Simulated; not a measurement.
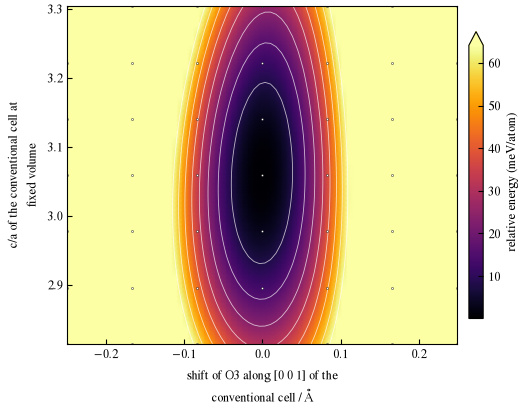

SnO2 (P6_3/mmc, No. 194; 6 atoms in the cell). The energy is mapped over a free internal coordinate and the cell. The first coordinate is: shift of O3 along [0 0 1] of the conventional cell, Cartesian (0 0 1), its symmetry partners moved as symmetry demands (measured in the relaxed cell); the second: c/a of the conventional cell at fixed volume. Nothing is relaxed (all other coordinates fixed). The grid has 7 × 7 points. Points are written as (first, second). Energies are in meV/atom, from the lowest grid point. The band gap closes in part of the range. Level of theory: DFT LDA+D3(BJ), scalar-relativistic, plane waves, PAW. Settings: cutoff 520 eV, k-mesh 12×12×4 in the order of the run's cell vectors, gaussian smearing 0.05 eV, no spin polarisation.

The picture shows a smooth colour map with a few white contour lines, dots at the grid points, one colour for all values above the top of the scale. Between grid points the surface is interpolated.

> Where is the minimum, and how stiff is the well along each coordinate?

The interpolated minimum is at the first coordinate ≈ 0.000 Å, the second coordinate ≈ 3.059. The curvatures there are about 62 eV/Å² and 5.6 eV, with a cross term of about −1 eV/Å (per cell of 6 atoms). Round the minimum the two coordinates are weakly coupled (coupling −0.07 in units of the two stiffnesses).

The run behind this (6 atoms in its input) took 18 min of wall time on one thread of Arm Neoverse N1. The command was `dft run input.yaml --threads 1 --pin off --max-ram 2048MiB --backend cpu --events-out ev --progress --plain --runs-dir out`. The host was shared with other jobs. The program was a development build.
